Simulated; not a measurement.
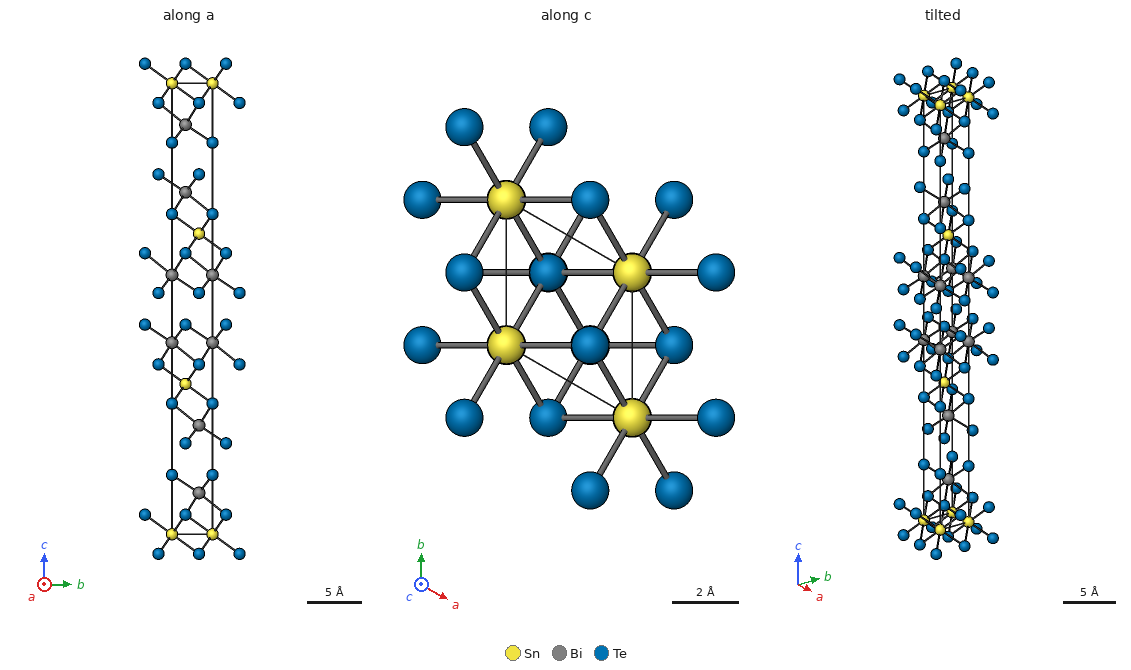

We look at a ball-and-stick model of the crystal along the a axis, along the c axis and slightly off an axis. The conventional unit cell is drawn as a box. Some atoms of the next cells are drawn as well.

Connected in the drawing: Bi–Te up to 3.72 Å, Sn–Te up to 3.60 Å (cut-off distances).

The composition is SnBi₂Te₄.

Describe the environment of the Bi atoms.

Each Bi has six Te in a distorted octahedral arrangement at about 3.1 to 3.3 Å.

What lies around Sn?

Six Te in an octahedral arrangement at about 3.1 Å.

How far does the bonding extend?

The contacts within bonding distance build SnBi2Te4 layers parallel to (001).

Starting structure: a structure listed in the Materials Project. Earlier steps of the study may have refined or changed the cell and positions. It was set up as input for a calculation with the program.

Cost: the run behind this (7 atoms in its input) lasted 11 s of wall time on 4 threads of AMD EPYC (Zen 3), with a peak memory of 0.25 GiB. The host was shared with other jobs. The program was a development build.
